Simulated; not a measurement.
The structure in question:

```xyz
36
Lattice="3.0745 0.0000 0.0000 -1.5373 2.6626 0.0000 0.0000 0.0000 45.1857" Properties=species:S:1:pos:R:3 pbc="T T T"
Si    0.0000    1.7751    0.9411
Si    0.0000    0.0000   13.4927
Si    1.5373    0.8875    3.4514
Si    0.0000    1.7751    8.4720
Si    0.0000    0.0000    5.9617
Si    1.5373    0.8875   10.9823
C     0.0000    1.7751    6.5893
C     0.0000    0.0000    4.0790
C     1.5373    0.8875    9.0996
C     0.0000    1.7751   14.1202
C     0.0000    0.0000   11.6099
C     1.5373    0.8875    1.5686
Si    0.0000    0.0000   16.0030
Si    1.5373    0.8875   28.5546
Si    0.0000    1.7751   18.5133
Si    0.0000    0.0000   23.5339
Si    1.5373    0.8875   21.0236
Si    0.0000    1.7751   26.0442
C     0.0000    0.0000   21.6512
C     1.5373    0.8875   19.1409
C     0.0000    1.7751   24.1615
C     0.0000    0.0000   29.1821
C     1.5373    0.8875   26.6718
C     0.0000    1.7751   16.6305
Si    1.5373    0.8875   31.0649
Si    0.0000    1.7751   43.6165
Si    0.0000    0.0000   33.5752
Si    1.5373    0.8875   38.5958
Si    0.0000    1.7751   36.0855
Si    0.0000    0.0000   41.1062
C     1.5373    0.8875   36.7131
C     0.0000    1.7751   34.2028
C     0.0000    0.0000   39.2234
C     1.5373    0.8875   44.2441
C     0.0000    1.7751   41.7337
C     0.0000    0.0000   31.6925
```

### Say what kind of structure these coordinates give.

Formula: SiC. Space group: R3m (No. 160). Lattice: rhombohedral (trigonal R). Counting shared atoms by their share gives 18 Si, 18 C, or 36 atoms. The coordination, counted out to bonding distance, is Si 4 to 5 (mean 4.2) and C 3 to 4 (mean 3.8). The bonds build a three-dimensional framework.

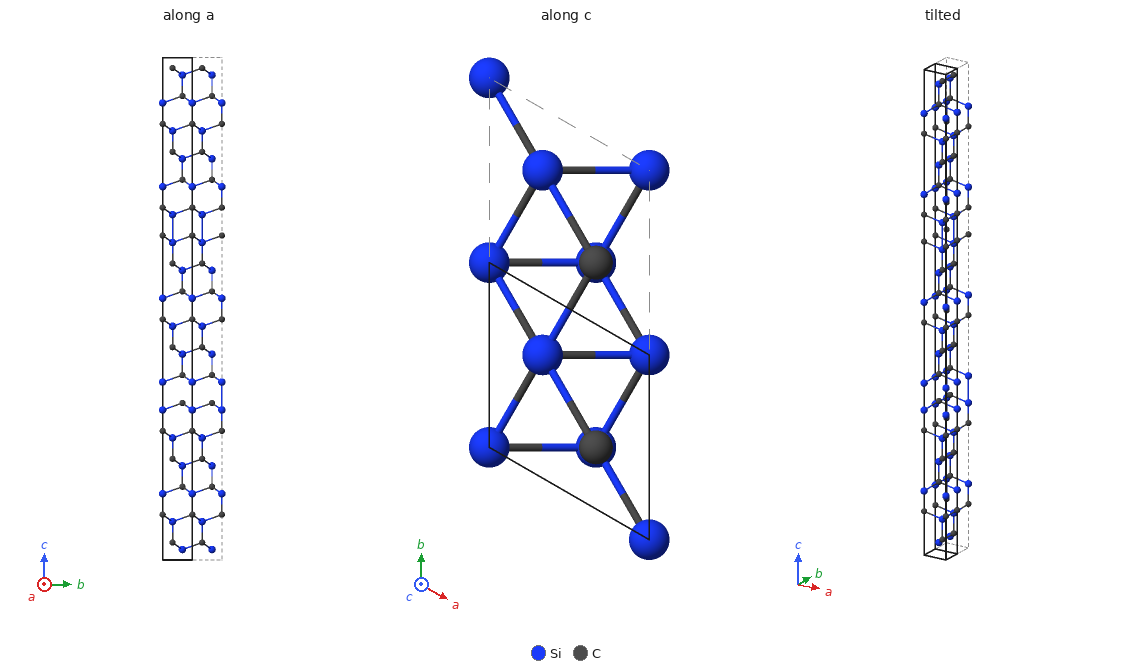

The structure above is drawn in ball-and-stick style and viewed along the a axis, along the c axis and slightly off an axis. The solid frame is a single conventional unit cell within a 1×2×1 block.

Its origin is a structure as deposited in the Crystallography Open Database. The cell was then strained or its atoms displaced on purpose. It went into a calculation with the program.

At this level of theory the run's own cell isn't at rest (force components up to 0.9 eV/Å), so its distances can differ from those at equilibrium, the more so the softer the solid.

Timing: the r2SCAN single point behind this (12 atoms in its input) took 47 s of wall time on 2 threads of Intel Xeon at 2.5 GHz (Skylake/Cascade Lake), with a peak memory of 0.75 GiB. Command: `dft run input.yaml --threads 2 --pin off --max-ram 5120MiB --backend cpu --events-out ev --progress --plain --runs-dir out`. The host was shared, so the time is rough. The program was a development build.
